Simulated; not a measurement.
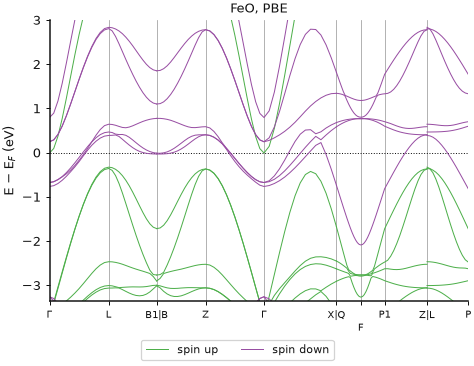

Write a caption that states what the plot shows.

Band structure of FeO, space group R-3m, 2 atoms in the primitive cell (a = 3.038 Å, c = 7.559 Å (hexagonal axes)). PBE, built-in PAW, collinear spin, ferromagnetic start, no spin-orbit coupling, 9×9×9 k mesh, 420 eV cutoff, Fermi-Dirac smearing of 0.05 eV. Energies are counted from the Fermi level.

A metal: bands cross the Fermi level along this path. At P the nearest levels lie 0.82 eV below and 0.60 eV above the Fermi level.

The run ends ferromagnetic, with 4.00 μB a cell. A cell with one magnetic atom can't hold antiferromagnetic order, which such compounds often take. Semilocal functionals often make such compounds metallic where correlation or magnetic order opens a gap, which also shifts bond lengths. The k mesh is thin for a metal, so its Fermi level is uncertain. In reduced coordinates of the cell that was run, L is (0.5, 0, 0), B1 is (0.5, 0.247, −0.247), B is (0.753, 0.5, 0.247), Z is (0.5, 0.5, 0.5), X is (0.374, 0, −0.374), Q is (0.626, 0.374, 0), F is (0.5, 0.5, 0), P1 is (0.626, 0.626, 0.247) and P is (0.753, 0.374, 0.374).

Time and hardware: a run of the PBE band structure behind this (2 atoms in its input) took 6.1 s of wall time on one thread of Intel Xeon at 2.3 GHz, with a peak memory of 0.35 GiB. Launch command: `dft run input.yaml --threads 1 --pin off --max-ram 3584MiB --backend cpu --events-out ev --progress --plain --runs-dir out`. The host was shared with other jobs. The program was a development build.
